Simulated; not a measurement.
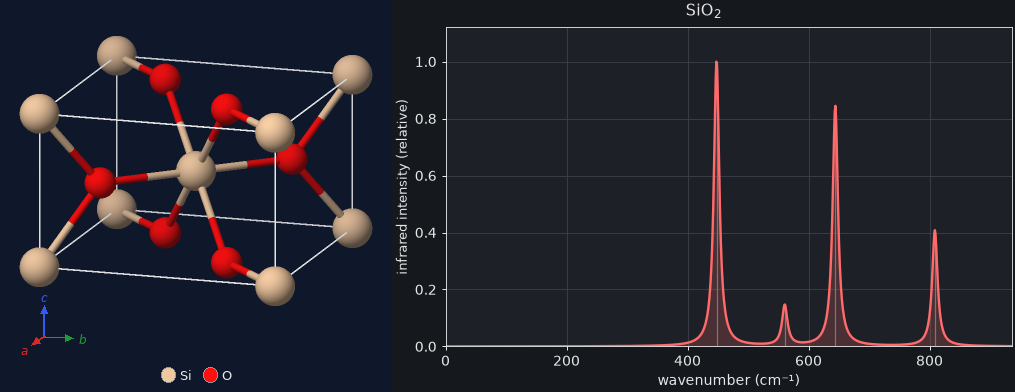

How it was computed, with an electronic-structure code: perturbation theory at the zone centre of a relaxed insulator, optical modes (intensities summed over a level), dielectric tensors and Born charges, a negative frequency is imaginary, spin-unpolarised plane waves. Level: PBEsol.

periodic directions 3; potentials PAW; wave cutoff 420 eV; k mesh 6×6×8.

Structure:
```
Si O
1.0
     4.19463    0.00000    0.00000
     0.00000    4.19463    0.00000
     0.00000    0.00000    2.67845
Si O
2 4
Cartesian
  0.0000 0.0000 0.0000
  2.0973 2.0973 1.3392
  1.2838 1.2838 0.0000
  0.8135 3.3811 1.3392
  2.9108 2.9108 0.0000
  3.3811 0.8135 1.3392
```

Infrared spectrum of the zone-centre phonons for SiO₂, space group P4_2/mnm (No. 136). Lines are broadened by Lorentzians of 11 cm⁻¹ full width; the spectrum is scaled to its strongest line. These are zero-field (TO) frequencies; inactive modes don't show. The conventional cell is drawn beside the plot.

The strongest infrared line is at 448.0 cm⁻¹, followed by 644.2 (84 % of it), 808.8 (41 % of it) and 560.7 (14 % of it).

Input file:
```
crystal:
  lattice:
    - [4.1946331548, 0.0, 0.0]
    - [0.0, 4.1946331548, 0.0]
    - [0.0, 0.0, 2.6784528709]
  atoms:
    - { symbol: Si, position: [0.0, 0.0, 0.0] }
    - { symbol: Si, position: [0.5, 0.5, 0.5] }
    - { symbol: O, position: [0.3060615391, 0.3060615391, 0.0] }
    - { symbol: O, position: [0.1939384609, 0.8060615391, 0.5] }
    - { symbol: O, position: [0.6939384609, 0.6939384609, 0.0] }
    - { symbol: O, position: [0.8060615391, 0.1939384609, 0.5] }
kpoints:
  mp_grid: { grid: [6, 6, 8] }
hamiltonian:
  xc: pbesol
scf:
  occupations: { method: fixed }
phonons:
  method: dfpt
  dielectric: true
  qpoints: [[0, 0, 0]]
  rigid_motions: translations
```

Command:
```bash
dft run input.yaml --threads 2 --pin off --max-ram 18432MiB --backend cpu --events-out ev --progress --plain --runs-dir out
```

Cost: the PBEsol phonon run behind this took 46 s (wall time) on 2 threads of AMD EPYC 7R13 (Zen 3), with a peak memory of 1 GiB. The host was shared, so the time is rough. The program was a development build.
